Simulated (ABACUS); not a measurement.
# Electronic-structure run of MoSe2 (part 1 of 3)

- system: MoSe2 (P6₃/mmc, 6 atoms in the cell)
- method: Kohn-Sham DFT of a periodic cell, LDA, PseudoDojo NC SR 0.4.1 LDA stringent, no spin polarisation (ABACUS 3.10.1)

The structure derives from an entry of the Crystallography Open Database.

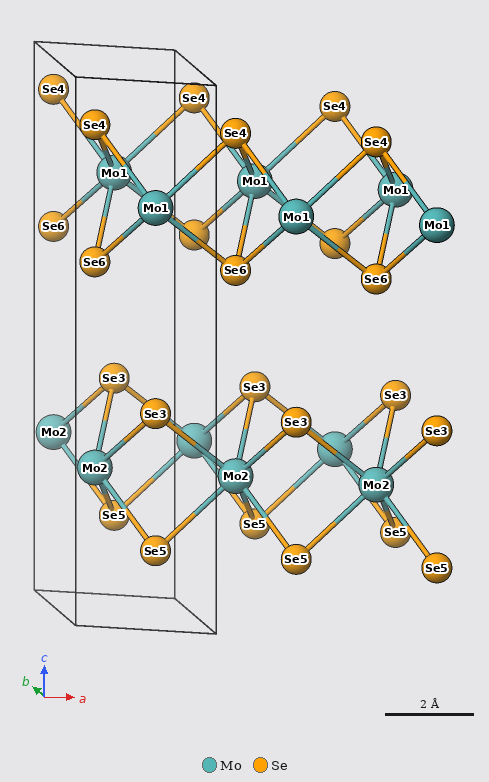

**Figure 1.** The structure as given in the input (ball-and-stick view of the cell of the calculation, repeated 3 × 2 × 1, seen slightly off an axis; atoms are numbered from 1 in the order of the input). An atom can appear more than once, as a periodic image. Near neighbours in the periodic cell (some may lie outside the picture): Mo has 6 Se at 2.49 Å; Se has 3 Mo at 2.49 Å.

The input:
```
INPUT_PARAMETERS
suffix              MoSe2
calculation         scf
basis_type          pw
pseudo_dir          ./
latname             hexagonal
symmetry            1
dft_functional      pz
ecutwfc             105
pseudo_rcut         7
nspin               1
nbands              81
ks_solver           dav
smearing_method     fd
smearing_sigma      0.00367493
scf_thr             1e-08
scf_nmax            100
mixing_type         broyden
mixing_beta         0.7
cal_force           1
cal_stress          1
out_chg             1
out_pot             2
out_elf             1
```

File STRU:
```
ATOMIC_SPECIES
Mo 95.9500 Mo.upf
Se 78.9710 Se.upf

LATTICE_CONSTANT
6.2134194978

LATTICE_PARAMETERS
3.9233576642

ATOMIC_POSITIONS
Direct

Mo
0.0
2
0.6666666667 0.3333333333 0.7500000000 1 1 1
0.3333333333 0.6666666667 0.2500000000 1 1 1

Se
0.0
4
0.6666666667 0.3333333333 0.3750000000 1 1 1
0.3333333333 0.6666666667 0.8750000000 1 1 1
0.6666666667 0.3333333333 0.1250000000 1 1 1
0.3333333333 0.6666666667 0.6250000000 1 1 1
```

File KPT:
```
K_POINTS
0
Gamma
7 7 2 0 0 0
```

Run as:
```bash
OMP_NUM_THREADS=1 mpirun -np 4 abacus > log
```

Log:
```
ABACUS v3.10.1

               Atomic-orbital Based Ab-initio Computation at UStc

 ------------------------------------------------------------------------------------

 READING GENERAL INFORMATION
                           global_out_dir = OUT.MoSe2/
                           global_in_card = INPUT
                               pseudo_dir = ./
                              orbital_dir =
                                    DSIZE = 4
                                    GSIZE = 1

 READING UNITCELL INFORMATION
                                    ntype = 2
                  lattice constant (Bohr) = 6.21342
              lattice constant (Angstrom) = 3.288

 READING ATOM TYPE 1
                               atom label = Mo
                      L=0, number of zeta = 1
                      L=1, number of zeta = 1
                      L=2, number of zeta = 1
             number of atom for this type = 2

 READING ATOM TYPE 2
                               atom label = Se
                      L=0, number of zeta = 1
                      L=1, number of zeta = 1
                      L=2, number of zeta = 1
             number of atom for this type = 4

                        TOTAL ATOM NUMBER = 6
DIRECT COORDINATES
    atom                   x                   y                   z     mag                  vx                  vy                  vz
taud_Mo1            0.6666666667        0.3333333333        0.7500000000  0.0000        0.0000000000        0.0000000000        0.0000000000
taud_Mo2            0.3333333333        0.6666666667        0.2500000000  0.0000        0.0000000000        0.0000000000        0.0000000000
taud_Se1            0.6666666667        0.3333333333        0.3750000000  0.0000        0.0000000000        0.0000000000        0.0000000000
taud_Se2            0.3333333333        0.6666666667        0.8750000000  0.0000        0.0000000000        0.0000000000        0.0000000000
taud_Se3            0.6666666667        0.3333333333        0.1250000000  0.0000        0.0000000000        0.0000000000        0.0000000000
taud_Se4            0.3333333333        0.6666666667        0.6250000000  0.0000        0.0000000000        0.0000000000        0.0000000000

                          Volume (Bohr^3) = 815.043
                             Volume (A^3) = 120.777

 Lattice vectors: (Cartesian coordinate: in unit of a_0)
                   +1                  +0                  +0
                 -0.5           +0.866025                  +0
                   +0                  +0            +3.92336
 Reciprocal vectors: (Cartesian coordinate: in unit of 2 pi/a_0)
                   +1            +0.57735                  -0
                   -0             +1.1547                  -0
                   +0                  -0           +0.254884
 The esolver type has been set to : ksdft_pw

                PAO radial cut off (Bohr) = 7

 Read in pseudopotential file is Mo.upf
                     pseudopotential type = NC
          exchange-correlation functional = SLAPWNOGXNOGC
                 nonlocal core correction = 1
                        valence electrons = 14
                                     lmax = 2
                           number of zeta = 4
                     number of projectors = 6
                           L of projector = 0
                           L of projector = 0
                           L of projector = 1
                           L of projector = 1
                           L of projector = 2
                           L of projector = 2
 XC functional updated to : pz
          exchange-correlation functional = PZ
                PAO radial cut off (Bohr) = 7

 Read in pseudopotential file is Se.upf
                     pseudopotential type = NC
          exchange-correlation functional = SLAPWNOGXNOGC
                 nonlocal core correction = 1
                        valence electrons = 24
                                     lmax = 2
                           number of zeta = 5
                     number of projectors = 6
                           L of projector = 0
                           L of projector = 0
                           L of projector = 1
                           L of projector = 1
                           L of projector = 2
                           L of projector = 2
 XC functional updated to : pz
          exchange-correlation functional = PZ
     initial pseudo atomic orbital number = 72

 SETUP THE ELECTRONS NUMBER
            electron number of element Mo = 14
      total electron number of element Mo = 28
            electron number of element Se = 24
      total electron number of element Se = 96
            AUTOSET number of electrons:  = 124
                           occupied bands = 62
                                   NBANDS = 81
                                   NLOCAL = 54

%%%%%%%%%%%%%%%%%%%%%%%%%%%%%%%%%%%%%%%%%%%%%%%%%%%%%%%%%%%%%%%%%%%%%%%%%%%%%%%%%%%%%%%%%%%%%%%%%%%%%%%%%%
 Warning: the number of valence electrons in pseudopotential > 6 for Mo: [Kr] 4d5 5s1
 Warning: the number of valence electrons in pseudopotential > 6 for Se: [Ar] 3d10 4s2 4p4
 Pseudopotentials with additional electrons can yield (more) accurate outcomes, but may be less efficient.
 If you're confident that your chosen pseudopotential is appropriate, you can safely ignore this warning.
%%%%%%%%%%%%%%%%%%%%%%%%%%%%%%%%%%%%%%%%%%%%%%%%%%%%%%%%%%%%%%%%%%%%%%%%%%%%%%%%%%%%%%%%%%%%%%%%%%%%%%%%%%

 SETUP THE PLANE WAVE BASIS
 energy cutoff for charge/potential (unit:Ry) = 420
            fft grid for charge/potential = [ 45, 45, 160 ]
                        fft grid division = [ 1, 1, 1 ]
        big fft grid for charge/potential = [ 45, 45, 160 ]
                                     nbxx = 81000
                                     nrxx = 81000

 SETUP PLANE WAVES FOR CHARGE/POTENTIAL
                    number of plane waves = 118377
                         number of sticks = 1123

 PARALLEL PW FOR CHARGE/POTENTIAL
     PROC   COLUMNS(POT)             PW
        1            281          29593
        2            281          29597
        3            281          29597
        4            280          29590
 --------------- sum -------------------
        4           1123         118377
                            number of |g| = 5167
                                  max |g| = 410.688
                                  min |g| = 0

----------- Double Check Mixing Parameters Begin ------------
mixing_type: broyden
mixing_beta: 0.7
mixing_gg0: 1
mixing_gg0_min: 0.1
mixing_ndim: 8
----------- Double Check Mixing Parameters End ------------

 LATTICE VECTORS: (CARTESIAN COORDINATE: IN UNIT OF A0)
                   +1                  +0                  +0
                 -0.5           +0.866025                  +0
                   +0                  +0            +3.92336
                       right hand lattice = 1
                                   NORM_A = 1
                                   NORM_B = 1
                                   NORM_C = 3.92336
                           ALPHA (DEGREE) = 90
                           BETA  (DEGREE) = 90
                           GAMMA (DEGREE) = 120

 The lattice vectors have been changed (STRU_SIMPLE.cif)

(for optimal symmetric configuration:)
                             BRAVAIS TYPE = 4
                     BRAVAIS LATTICE NAME = 04. Hexagonal cell
                                    ibrav = 4
                                    IBRAV = 4
                                  BRAVAIS = HEXAGONAL CELL
                       LATTICE CONSTANT A = 1
                                C/A RATIO = 3.92336
Original cell was already a primitive cell.
                        ROTATION MATRICES = 24
              PURE POINT GROUP OPERATIONS = 12
                   SPACE GROUP OPERATIONS = 24
                                       C2 = 3
                                       C3 = 2
                                       C4 = 0
                                       C6 = 0
                                       S1 = 3
                                       S3 = 0
                                       S4 = 0
                                       S6 = 2
                              POINT GROUP = D_3d
                                       C2 = 7
                                       C3 = 2
                                       C4 = 0
                                       C6 = 2
                                       S1 = 7
                                       S3 = 2
                                       S4 = 0
                                       S6 = 2
               POINT GROUP IN SPACE GROUP = D_6h

 SETUP K-POINTS
                                    nspin = 1
                   Input type of k points = Monkhorst-Pack(Gamma)
                                   nkstot = 98
                       right hand lattice = 1
(for reciprocal lattice: )
                             BRAVAIS TYPE = 4
                     BRAVAIS LATTICE NAME = 04. Hexagonal cell
                                    ibrav = 4
                       right hand lattice = 1
(for k-lattice: )
                             BRAVAIS TYPE = 4
                     BRAVAIS LATTICE NAME = 04. Hexagonal cell
                                    ibrav = 4
                       right hand lattice = 1
                        ROTATION MATRICES = 24
                               nkstot_ibz = 16
K-POINTS REDUCTION ACCORDING TO SYMMETRY
     IBZ    DIRECT_X    DIRECT_Y    DIRECT_Z  WEIGHT  ibz2bz
       1  0.00000000  0.00000000  0.00000000  0.0102       0
       2 -0.14285714  0.14285714  0.00000000  0.0612       1
       3 -0.28571429  0.28571429  0.00000000  0.0612       2
       4 -0.42857143  0.42857143  0.00000000  0.0612       3
       5 -0.14285714  0.28571429  0.00000000  0.0612       8
       6 -0.28571429  0.42857143  0.00000000  0.1224       9
       7  0.42857143  0.42857143  0.00000000  0.0612      10
       8  0.42857143  0.28571429  0.00000000  0.0612      16
       9  0.00000000  0.00000000  0.50000000  0.0102      49
      10 -0.14285714  0.14285714  0.50000000  0.0612      50
      11 -0.28571429  0.28571429  0.50000000  0.0612      51
      12 -0.42857143  0.42857143  0.50000000  0.0612      52
      13 -0.14285714  0.28571429  0.50000000  0.0612      57
      14 -0.28571429  0.42857143  0.50000000  0.1224      58
      15  0.42857143  0.42857143  0.50000000  0.0612      59
      16  0.42857143  0.28571429  0.50000000  0.0612      65

                               nkstot now = 16
[... K-POINTS DIRECT COORDINATES: 16 rows ...]

           k-point number in this process = 16
       minimum distributed K point number = 16
[... stars of the k points ...]

[... K-POINTS CARTESIAN COORDINATES: 16 rows ...]

[... K-POINTS DIRECT COORDINATES: 16 rows ...]

 SETUP PLANE WAVES FOR WAVE FUNCTIONS
     energy cutoff for wavefunc (unit:Ry) = 105
              fft grid for wave functions = [ 45, 45, 160 ]
                    number of plane waves = 18783
                         number of sticks = 313

 PARALLEL PW FOR WAVE FUNCTIONS
     PROC   COLUMNS(POT)             PW
        1             78           4690
        2             78           4694
        3             79           4711
        4             78           4688
 --------------- sum -------------------
        4            313          18783

 SETUP NONLOCAL PSEUDOPOTENTIALS IN PLANE WAVE BASIS
 Mo non-local projectors:
 projector 1 L=0
 projector 2 L=0
 projector 3 L=1
 projector 4 L=1
 projector 5 L=2
 projector 6 L=2
 Se non-local projectors:
 projector 1 L=0
 projector 2 L=0
 projector 3 L=1
 projector 4 L=1
 projector 5 L=2
 projector 6 L=2
      TOTAL NUMBER OF NONLOCAL PROJECTORS = 108

 Init Non-Local PseudoPotential table :
 Init Non-Local-Pseudopotential done.

                                     npwx = 3722

 Make real space PAO into reciprocal space.
       max mesh points in Pseudopotential = 701
     dq(describe PAO in reciprocal space) = 0.01
                                    max q = 1234

 number of pseudo atomic orbitals for Mo is 4
WARNING: norm of atomic wavefunction # 3 of atomic type Mo is 0.999108, renormalized
WARNING: norm of atomic wavefunction # 4 of atomic type Mo is 0.990139, renormalized

 number of pseudo atomic orbitals for Se is 5
WARNING: norm of atomic wavefunction # 4 of atomic type Se is 0.999995, renormalized
WARNING: norm of atomic wavefunction # 5 of atomic type Se is 0.999481, renormalized

 -------------------------------------------
 SELF-CONSISTENT
 -------------------------------------------
                                 init_chg = atomic

 PW ALGORITHM --------------- ION=   1  ELEC=   1--------------------------------

 Notice: Threshold on eigenvalues was too large.
 hsover_error=1.24 > DRHO=0.705107
 Origin diag ethr = 0.01
 New diag ethr = 0.000568635

 Density error is 0.697388051575
                          Error Threshold = 0.000568634820812
----------------------------------------------------------
     Energy           Rydberg                 eV
----------------------------------------------------------
 E_KohnSham     -3013.2366653559     -40997.1880713591
 E_Harris       -3012.1215162288     -40982.0156891110
 E_Fermi        1.0584205425         14.4005502586
```

Time and hardware: the LDA band structure behind this (6 atoms in its input) took 3.2 min (wall time) on 4 MPI ranks of Intel Xeon Platinum 8259CL (Skylake/Cascade Lake). The host was shared, so the time is rough.
